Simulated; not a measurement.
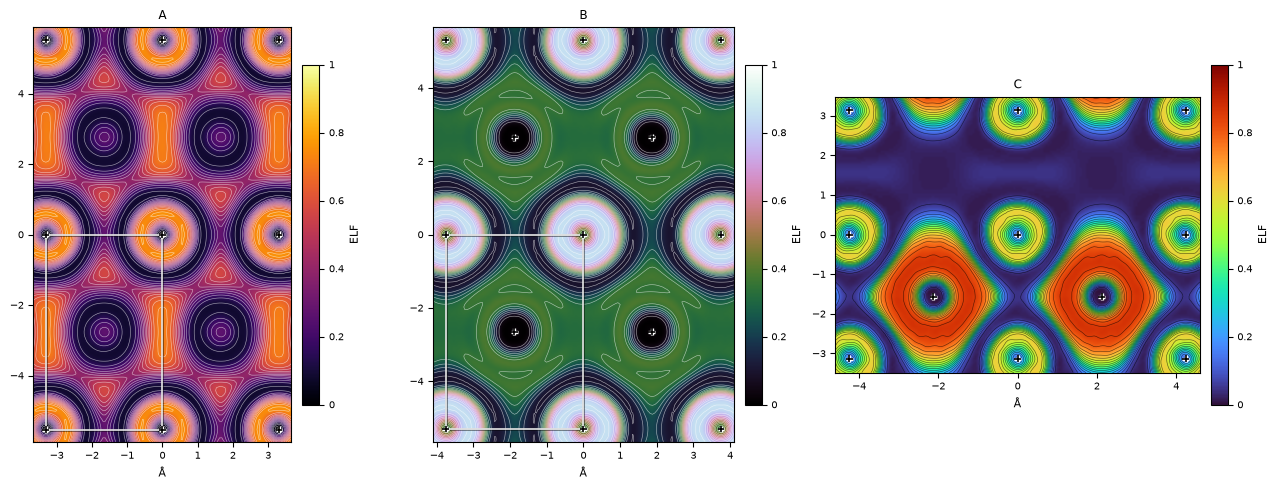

The electron localisation function of 3 systems, each on a plane through atoms (crosses mark nuclei in the plane).

These are results of DFT PBEsol, scalar-relativistic, plane waves, PAW, not measurements.

System 1: Sc, the (100) plane of the conventional cell. Space group P6₃/mmc; changed on purpose from its base cell (strain +0.000 along x and y, +0.050 along z, atoms carried along); computed pressure about −5 GPa in this cell.

```cif
data_structure
_symmetry_space_group_name_H-M 'P 1'
_symmetry_Int_Tables_number 1
_cell_length_a 3.3088
_cell_length_b 3.3088
_cell_length_c 5.5314
_cell_angle_alpha 90.000
_cell_angle_beta 90.000
_cell_angle_gamma 120.000
_cell_volume 52.45
loop_
_atom_site_label
_atom_site_type_symbol
_atom_site_fract_x
_atom_site_fract_y
_atom_site_fract_z
_atom_site_occupancy
Sc1 Sc 0.33333 0.66667 0.25000 1
Sc2 Sc 0.66667 0.33333 0.75000 1
```

System 2: YTl, the (11̄0) plane of the conventional cell. Space group P4mm; changed on purpose from its base cell (all Tl atoms moved +0.013 Å, as atom 2 towards its neighbour atom 2 (Tl) at 3.751 A).

```xyz
2
Lattice="0.0000 3.7510 0.0000 0.0000 0.0000 3.7510 3.7510 0.0000 0.0000" Properties=species:S:1:pos:R:3 pbc="T T T"
Y     1.8755    1.8755    1.8755
Tl    3.7385    0.0000    0.0000
```

System 3: Na$_{2}$S, the (100) plane of the conventional cell. Space group I4/mmm; changed on purpose from its base cell (strain -0.080 along x and y, -0.040 along z, atoms carried along); computed pressure about 9 GPa in this cell.

```cif
data_structure
_symmetry_space_group_name_H-M 'P 1'
_symmetry_Int_Tables_number 1
_cell_length_a 4.2454
_cell_length_b 4.2454
_cell_length_c 6.2650
_cell_angle_alpha 90.000
_cell_angle_beta 90.000
_cell_angle_gamma 90.000
_cell_volume 112.92
loop_
_atom_site_label
_atom_site_type_symbol
_atom_site_fract_x
_atom_site_fract_y
_atom_site_fract_z
_atom_site_occupancy
Na1 Na 0.00000 0.50000 0.25000 1
Na2 Na 0.50000 0.00000 0.75000 1
Na3 Na 0.50000 0.00000 0.25000 1
Na4 Na 0.00000 0.50000 0.75000 1
S1 S 0.00000 0.00000 0.00000 1
S2 S 0.50000 0.50000 0.50000 1
```

**Match each panel to its system.**

Panel A is system 1, Sc: the plane holds Sc. Sc–Sc (3.31 Å): the ELF is about 0.30 at the midpoint: no localised pair shows between them. Panel B is system 2, YTl: the plane holds Y and Tl. Y–Tl (3.26 Å): the ELF is about 0.25 at the midpoint and 0.10 at its lowest between the atoms (no localised pair shows between them). Panel C is system 3, Na$_{2}$S: the plane holds Na and S. Na–S (2.64 Å): the ELF peaks at about 0.85 in the valence shell of S, 0.9 Å from its nucleus, and falls to about 0.05 next to Na: a closed-shell, largely ionic contact.

Run times: 3 timed runs behind this (PBEsol single point; inputs of 2 to 3 atoms) took 2.7 to 17 s of wall time each, on one thread of Arm Neoverse V2. Launch command: `dft run input.yaml --threads 1 --pin off --max-ram 2560MiB --backend cpu --events-out ev --progress --plain --runs-dir out`. The hosts were shared, and the program was a development build.
